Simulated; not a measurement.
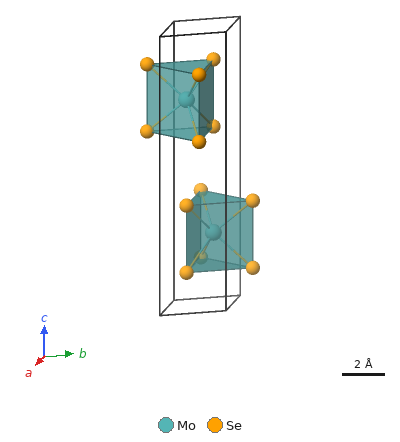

Figure 1. The structure as given in the input (polyhedral view of the cell of the calculation, seen slightly off an axis; polyhedra are completed across the faces of the cell). An atom can appear more than once, as a periodic image.

## Run report: MoSe₂, phonon calculation (part 1 of 2)

MoSe₂ (P6₃/mmc, 6 atoms in the cell), computed with DFT, r2SCAN, all-electron LAPW, scalar-relativistic; harmonic phonons by finite displacements, no spin polarisation.

The structure derives from an entry of the Crystallography Open Database. It belongs to a series of runs on one base structure; here: volume scaled by 1.015.

## Input file
```yaml
crystal:
  lattice:
    - [3.33690127816, 0.0, 0.0]
    - [-1.66845063908, 2.88984127681, 0.0]
    - [0.0, 0.0, 13.70656904821]
  atoms:
    - { symbol: Mo, position: [0.333333333333, 0.666666666667, 0.25] }
    - { symbol: Mo, position: [0.666666666667, 0.333333333333, 0.75] }
    - { symbol: Se, position: [0.333333333333, 0.666666666667, 0.629695578751] }
    - { symbol: Se, position: [0.666666666667, 0.333333333333, 0.129695578751] }
    - { symbol: Se, position: [0.333333333333, 0.666666666667, 0.870304421249] }
    - { symbol: Se, position: [0.666666666667, 0.333333333333, 0.370304421249] }
kpoints:
  mp_grid: { grid: [6, 6, 2] }
scf:
  occupations: { method: fixed }
hamiltonian:
  xc: r2scan
  pseudopotentials: { kind: all_electron, lapw: { basis_error: 0.0005 } }
phonons:
  supercell: [1, 1, 1]
```

Launched with:
```bash
dft run input.yaml --threads 2 --pin off --max-ram 6144MiB --backend cpu --events-out ev --progress --plain --runs-dir out
```

## The program's output
```
LAPW: plane waves up to 9.280 Å⁻¹, error target 5.0e-4 eV per atom; small_component_spin mean_spin; Se in spheres of 1.220 Å, 24 of its electrons in bands, Dirac shells []; Mo in spheres of 1.240 Å, 32 of its electrons in bands, Dirac shells [] (how accurate: hamiltonian.pseudopotentials.lapw.basis_error, Limitations)
Engine: dft, aarch64-unknown-linux-gnu
Pseudopotentials: kind: all_electron
Pseudopotential: Mo, LAPW, valence charge 32, lapw/all_electron/scalar/gaussian/Mo, Koelling and Harmon's equation, gaussian nucleus
Pseudopotential: Se, LAPW, valence charge 24, lapw/all_electron/scalar/gaussian/Se, Koelling and Harmon's equation, gaussian nucleus
Functional definition: r2SCAN
  parameter k0 = 0.174
  parameter k1 = 0.065
  parameter a1 = 4.9479
  exchange = r2scan_x(k0 = k0, k1 = k1, a1 = a1)
  correlation = r2scan_c
davidson cushion auto → on  (no smearing: the cushion is to keep the highest requested band from converging to the state above it; pin scf.eigensolver.cushion to override)
Crystal: 6 atoms, lattice volume = 132.174 Å³
Basis set: ecut = 328.10267745697473 eV, 1733 PW (Γ), exchange–correlation at level 3
Bands: 96, of which v1, the nominal top of the filled ones, is band 80 counted from 1 (79 counted from 0)
Symmetry: 24 space group operations
k-points: 14 of 72
Non-local potential: Mo, projectors of the file, none
Non-local potential: Se, projectors of the file, none
Initial density: superposition of atomic densities (chi_scale 0.1, normalization cell, long waves kept (reshape's long-wave potential 0.25 eV rms))
Initial wavefunctions: plane waves of lowest kinetic energy (no species holds an atomic orbital)
Functional: x = r2scan, c = r2scan; τ floored in thin density (d = 2e-4 eV/Å³)
iter 1 solved again at ethr=4.22e-3 eV; its pass at ethr=1.00e-1 eV (dr2=6.76e0 eV) is discarded
SCF iter   1: F=—  HF=-484943.520458 eV  |F-HF|=—  |Δ(HF+E_count)|=         —  Δρ=5.68e-2  dr2=6.76e0  dr2_τ=4.74e0  ethr=4.22e-3  ⟨swp⟩=2.0  Hψ=8431  notcnv=0
preconditioner: auto → Resta (q_TF=auto, 2.817 Å⁻¹)  ε∞=3.9  [insulator: Δε(μ)=1.053 eV  Ē_g=11.429 eV  n_scr=54 (ndim 8)  ℏωp=19.4 eV  f_vac=0.190  ε∞_Penn≈3.9]
SCF iter   2: F=—  HF=-484942.607083 eV  |F-HF|=—  |Δ(HF+E_count)|=   9.13e-1  Δρ=3.29e-2  dr2=6.68e0  dr2_τ=1.04e1  ethr=4.22e-3  ⟨swp⟩=2.9  Hψ=4198  notcnv=0
iter 3 solved again at ethr=3.41e-4 eV; its pass at ethr=4.18e-3 eV (dr2=5.45e-1 eV) is discarded
SCF iter   3: F=—  HF=-484941.621668 eV  |F-HF|=—  |Δ(HF+E_count)|=   9.85e-1  Δρ=1.73e-2  dr2=5.45e-1  dr2_τ=4.70e-2  ethr=3.41e-4  ⟨swp⟩=2.0  Hψ=6696  notcnv=0
SCF iter   4: F=—  HF=-484941.597105 eV  |F-HF|=—  |Δ(HF+E_count)|=         —  Δρ=3.61e-3  dr2=6.04e-2  dr2_τ=1.08e-1  ethr=3.41e-4  ⟨swp⟩=3.0  Hψ=4298  notcnv=0
the basis was enlarged: its passes take 4.8 MiB over the memory plan, 2 of 2 planned eigensolver slots
SCF iter   5: F=—  HF=-484941.589863 eV  |F-HF|=—  |Δ(HF+E_count)|=   7.24e-3  Δρ=1.64e-3  dr2=7.62e-3  dr2_τ=1.85e-2  ethr=3.77e-5  ⟨swp⟩=2.9  Hψ=4263  notcnv=0
SCF iter   6: F=—  HF=-484941.588979 eV  |F-HF|=—  |Δ(HF+E_count)|=   8.84e-4  Δρ=8.41e-4  dr2=2.05e-3  dr2_τ=3.04e-3  ethr=4.76e-6  ⟨swp⟩=3.0  Hψ=4238  notcnv=0
SCF iter   7: F=—  HF=-484941.588667 eV  |F-HF|=—  |Δ(HF+E_count)|=   3.12e-4  Δρ=1.06e-4  dr2=3.83e-5  dr2_τ=1.16e-4  ethr=1.28e-6  ⟨swp⟩=3.0  Hψ=4287  notcnv=0
SCF iter   8: F=—  HF=-484941.588691 eV  |F-HF|=—  |Δ(HF+E_count)|=   2.47e-5  Δρ=1.03e-4  dr2=3.36e-5  dr2_τ=4.37e-5  ethr=2.40e-8  ⟨swp⟩=3.1  Hψ=4513  notcnv=0
SCF iter   9: F=—  HF=-484941.588691 eV  |F-HF|=—  |Δ(HF+E_count)|=   3.20e-7  Δρ=2.53e-5  dr2=1.89e-6  dr2_τ=6.76e-6  ethr=2.10e-8  ⟨swp⟩=3.0  Hψ=4343  notcnv=0
SCF iter  10: F=—  HF=-484941.588691 eV  |F-HF|=—  |Δ(HF+E_count)|=   2.99e-7  Δρ=4.48e-6  dr2=5.46e-8  dr2_τ=7.46e-8  ethr=1.18e-9  ⟨swp⟩=3.0  Hψ=4316  notcnv=0
SCF iter  11: F=—  HF=-484941.588691 eV  |F-HF|=—  |Δ(HF+E_count)|=   2.44e-9  Δρ=1.08e-6  dr2=2.24e-9  dr2_τ=4.59e-8  ethr=3.42e-11  ⟨swp⟩=3.1  Hψ=4381  notcnv=0
SCF iter  12: F=-484941.588691 eV  HF=-484941.588691 eV  |F-HF|=2.33e-10  |Δ(HF+E_count)|=  4.07e-10  Δρ=3.44e-7  dr2=2.36e-10  dr2_τ=1.02e-10  ethr=3.17e-11 (applied; sched 1.40e-12)  ⟨swp⟩=2.9  Hψ=4225  notcnv=0
SCF 1 converged in 12 iterations: F = -484941.588691 eV  dr2 = 2.36e-10
Initial density: handed on by an earlier stage of this run
Initial wavefunctions: those handed on with the density
iter 1 solved again at ethr=1.00e-12 eV; its pass at ethr=1.00e-1 eV (dr2=2.67e-10 eV) is discarded
SCF iter   1: F=—  HF=-484941.588690 eV  |F-HF|=—  |Δ(HF+E_count)|=         —  Δρ=3.52e-7  dr2=2.66e-10  dr2_τ=1.17e-10  ethr=2.36e-11 (applied; sched 1.00e-12)  ⟨swp⟩=3.0  Hψ=5989  notcnv=0
preconditioner: auto → Resta (q_TF=auto, 2.817 Å⁻¹)  ε∞=4.1  [insulator: Δε(μ)=1.148 eV  Ē_g=11.015 eV  n_scr=54 (ndim 8)  ℏωp=19.4 eV  f_vac=0.208  ε∞_Penn≈4.1]
SCF iter   2: F=-484941.588691 eV  HF=-484941.588691 eV  |F-HF|=2.33e-10  |Δ(HF+E_count)|=   1.30e-6  Δρ=2.49e-7  dr2=1.58e-10  dr2_τ=1.35e-10  ethr=3.26e-11 (applied; sched 1.00e-12)  ⟨swp⟩=3.0  Hψ=4296  notcnv=0
SCF 2 converged in 2 iterations: F = -484941.588691 eV  dr2 = 1.58e-10
Symmetry: 1 space group operations
k-points: 40 of 72 (time reversal used)
Initial wavefunctions: plane waves of lowest kinetic energy (no species holds an atomic orbital; no wavefunctions were taken with the density)
iter 1 solved again at ethr=2.12e-6 eV; its pass at ethr=1.00e-1 eV (dr2=3.39e-3 eV) is discarded
SCF iter   1: F=—  HF=-484941.587986 eV  |F-HF|=—  |Δ(HF+E_count)|=         —  Δρ=4.89e-4  dr2=3.34e-3  dr2_τ=1.39e-4  ethr=2.12e-6  ⟨swp⟩=4.1  Hψ=27946  notcnv=0
preconditioner: auto → Resta (q_TF=auto, 2.817 Å⁻¹)  ε∞=4.1  [insulator: Δε(μ)=1.147 eV  Ē_g=11.015 eV  n_scr=54 (ndim 8)  ℏωp=19.4 eV  f_vac=0.209  ε∞_Penn≈4.1]
SCF iter   2: F=—  HF=-484941.587708 eV  |F-HF|=—  |Δ(HF+E_count)|=   2.78e-4  Δρ=2.56e-4  dr2=7.02e-4  dr2_τ=1.32e-4  ethr=2.09e-6  ⟨swp⟩=3.0  Hψ=12206  notcnv=0
iter 3 solved again at ethr=2.49e-8 eV; its pass at ethr=4.39e-7 eV (dr2=3.98e-5 eV) is discarded
SCF iter   3: F=—  HF=-484941.587649 eV  |F-HF|=—  |Δ(HF+E_count)|=   5.90e-5  Δρ=1.44e-4  dr2=3.99e-5  dr2_τ=1.51e-6  ethr=2.49e-8  ⟨swp⟩=2.0  Hψ=20484  notcnv=0
SCF iter   4: F=—  HF=-484941.587654 eV  |F-HF|=—  |Δ(HF+E_count)|=   5.29e-6  Δρ=5.39e-5  dr2=5.52e-6  dr2_τ=2.99e-6  ethr=2.49e-8  ⟨swp⟩=3.0  Hψ=12449  notcnv=0
SCF iter   5: F=—  HF=-484941.587656 eV  |F-HF|=—  |Δ(HF+E_count)|=   1.77e-6  Δρ=2.89e-5  dr2=3.00e-6  dr2_τ=4.19e-6  ethr=3.45e-9  ⟨swp⟩=3.0  Hψ=12700  notcnv=0
SCF iter   6: F=—  HF=-484941.587655 eV  |F-HF|=—  |Δ(HF+E_count)|=   4.15e-7  Δρ=1.06e-5  dr2=1.67e-7  dr2_τ=7.39e-8  ethr=1.88e-9  ⟨swp⟩=2.1  Hψ=12006  notcnv=0
SCF iter   7: F=—  HF=-484941.587655 eV  |F-HF|=—  |Δ(HF+E_count)|=   1.30e-7  Δρ=3.93e-6  dr2=1.91e-8  dr2_τ=4.54e-8  ethr=1.04e-10  ⟨swp⟩=3.0  Hψ=12847  notcnv=0
SCF iter   8: F=—  HF=-484941.587655 eV  |F-HF|=—  |Δ(HF+E_count)|=   2.20e-8  Δρ=1.38e-6  dr2=3.71e-9  dr2_τ=3.82e-9  ethr=3.34e-11 (applied; sched 1.20e-11)  ⟨swp⟩=3.0  Hψ=12685  notcnv=0
SCF iter   9: F=—  HF=-484941.587655 eV  |F-HF|=—  |Δ(HF+E_count)|=   2.91e-9  Δρ=9.77e-7  dr2=3.18e-9  dr2_τ=4.11e-9  ethr=3.13e-11 (applied; sched 2.32e-12)  ⟨swp⟩=2.0  Hψ=12000  notcnv=0
SCF iter  10: F=-484941.587655 eV  HF=-484941.587655 eV  |F-HF|=5.82e-11  |Δ(HF+E_count)|=  4.66e-10  Δρ=3.77e-7  dr2=2.21e-10  dr2_τ=6.79e-11  ethr=3.13e-11 (applied; sched 1.99e-12)  ⟨swp⟩=2.0  Hψ=12000  notcnv=0
SCF 3 converged in 10 iterations: F = -484941.587655 eV  dr2 = 2.21e-10
Symmetry: 2 space group operations
k-points: 26 of 72 (time reversal used)
iter 1 solved again at ethr=7.41e-7 eV; its pass at ethr=1.00e-1 eV (dr2=1.19e-3 eV) is discarded
SCF iter   1: F=—  HF=-484941.588304 eV  |F-HF|=—  |Δ(HF+E_count)|=         —  Δρ=3.63e-4  dr2=1.17e-3  dr2_τ=1.10e-4  ethr=7.41e-7  ⟨swp⟩=4.4  Hψ=18947  notcnv=0
preconditioner: auto → Resta (q_TF=auto, 2.817 Å⁻¹)  ε∞=4.1  [insulator: Δε(μ)=1.119 eV  Ē_g=11.020 eV  n_scr=54 (ndim 8)  ℏωp=19.4 eV  f_vac=0.209  ε∞_Penn≈4.1]
SCF iter   2: F=—  HF=-484941.588190 eV  |F-HF|=—  |Δ(HF+E_count)|=   1.14e-4  Δρ=2.33e-4  dr2=2.56e-4  dr2_τ=1.82e-4  ethr=7.32e-7  ⟨swp⟩=3.0  Hψ=7916  notcnv=0
SCF iter   3: F=—  HF=-484941.588154 eV  |F-HF|=—  |Δ(HF+E_count)|=   3.53e-5  Δρ=1.23e-4  dr2=4.99e-5  dr2_τ=6.46e-6  ethr=1.60e-7  ⟨swp⟩=2.0  Hψ=7801  notcnv=0
SCF iter   4: F=—  HF=-484941.588150 eV  |F-HF|=—  |Δ(HF+E_count)|=   4.20e-6  Δρ=6.55e-5  dr2=1.46e-5  dr2_τ=8.70e-6  ethr=3.12e-8  ⟨swp⟩=3.0  Hψ=7925  notcnv=0
SCF iter   5: F=—  HF=-484941.588148 eV  |F-HF|=—  |Δ(HF+E_count)|=   2.26e-6  Δρ=2.32e-5  dr2=1.58e-6  dr2_τ=1.45e-7  ethr=9.12e-9  ⟨swp⟩=2.3  Hψ=7812  notcnv=0
SCF iter   6: F=—  HF=-484941.588148 eV  |F-HF|=—  |Δ(HF+E_count)|=   1.46e-8  Δρ=7.86e-6  dr2=2.19e-7  dr2_τ=1.00e-7  ethr=9.90e-10  ⟨swp⟩=3.0  Hψ=8048  notcnv=0
SCF iter   7: F=—  HF=-484941.588148 eV  |F-HF|=—  |Δ(HF+E_count)|=   2.50e-8  Δρ=4.47e-6  dr2=7.48e-8  dr2_τ=1.28e-7  ethr=1.37e-10  ⟨swp⟩=3.0  Hψ=8361  notcnv=0
SCF iter   8: F=—  HF=-484941.588148 eV  |F-HF|=—  |Δ(HF+E_count)|=   5.82e-9  Δρ=2.68e-6  dr2=2.52e-8  dr2_τ=2.92e-8  ethr=4.68e-11  ⟨swp⟩=3.0  Hψ=8007  notcnv=0
iter 9 solved again at ethr=1.56e-12 eV; its pass at ethr=1.58e-11 eV (dr2=2.50e-9 eV) is discarded
SCF iter   9: F=—  HF=-484941.588148 eV  |F-HF|=—  |Δ(HF+E_count)|=  3.49e-10  Δρ=1.06e-6  dr2=2.50e-9  dr2_τ=1.27e-9  ethr=2.21e-11 (applied; sched 1.56e-12)  ⟨swp⟩=2.0  Hψ=13384  notcnv=0
SCF iter  10: F=-484941.588148 eV  HF=-484941.588148 eV  |F-HF|=1.16e-10  |Δ(HF+E_count)|=   1.51e-9  Δρ=4.87e-7  dr2=5.08e-10  dr2_τ=2.95e-10  ethr=3.15e-11 (applied; sched 1.56e-12)  ⟨swp⟩=2.3  Hψ=7812  notcnv=0
SCF 4 converged in 10 iterations: F = -484941.588148 eV  dr2 = 5.08e-10
iter 1 solved again at ethr=8.00e-7 eV; its pass at ethr=1.00e-1 eV (dr2=1.28e-3 eV) is discarded
```

Timing: the r2SCAN phonon run behind this took 11 min on 2 threads of Arm Neoverse V2, with a peak memory of 1.4 GiB. The host was shared with other jobs. The program was a development build.
